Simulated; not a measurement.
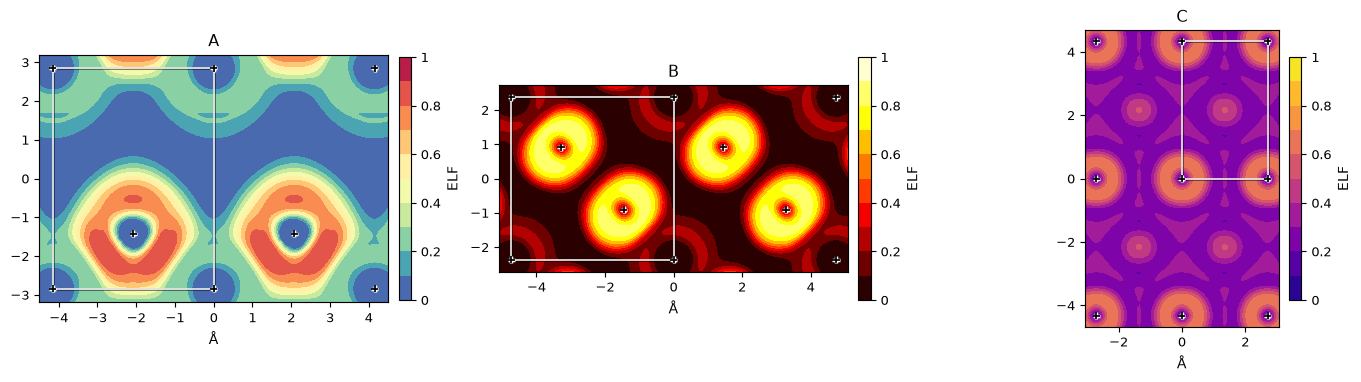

The electron localisation function of 3 systems, each on a plane through atoms (crosses mark nuclei in the plane).

The calculation used DFT, PBE, plane-wave PAW, default files, scalar-relativistic, frozen cores.

System 1: InP, the (100) plane of the conventional cell. Space group I-4m2; computed pressure about 5 GPa in this cell.

```
In P
1.0
     2.93435   -2.93435    0.00000
     2.93435    2.93435    0.00000
     0.00000    0.00000    5.69264
In P
2 2
Direct
  0.00000 0.00000 0.00000
  0.50000 0.50000 0.50000
  0.00000 0.50000 0.25000
  0.50000 0.00000 0.75000
```

System 2: Ru, the (100) plane of the conventional cell. Space group P6₃/mmc; computed without spin polarisation.

```
CELL_PARAMETERS angstrom
2.70580 0.00000 0.00000
-1.35290 2.34329 0.00000
0.00000 0.00000 4.32472
ATOMIC_POSITIONS crystal
Ru 0.33333 0.66667 0.25000
Ru 0.66667 0.33333 0.75000
```

System 3: SnO$_{2}$, the (001) plane of the conventional cell. Space group P4₂/mnm; computed pressure about 11 GPa in this cell.

Q: Match each panel to its system.

A: Panel A is system 1, InP: the plane holds In and P. In–P (2.52 Å): the ELF peaks at about 0.90 in the valence shell of P, 0.8 Å from its nucleus, and is about 0.55 at the midpoint. Panel B is system 3, SnO$_{2}$: the plane holds Sn and O. Sn–O (2.06 Å): the ELF peaks at about 0.80 in the valence shell of O, 0.6 Å from its nucleus, and is about 0.25 at the midpoint: no shared electron pair shows on this line. Panel C is system 2, Ru: the plane holds Ru.

Time and hardware: 3 timed runs behind this (inputs of 2 to 6 atoms) took 21 to 49 s of wall time each, on one thread of Intel Xeon at 2.5 GHz (Skylake/Cascade Lake). Launch command: `dft run input.yaml --threads 1 --pin off --max-ram 3072MiB --backend cpu --events-out ev --progress --plain --runs-dir out`. The hosts were shared, so the times are rough. The program was a development build.
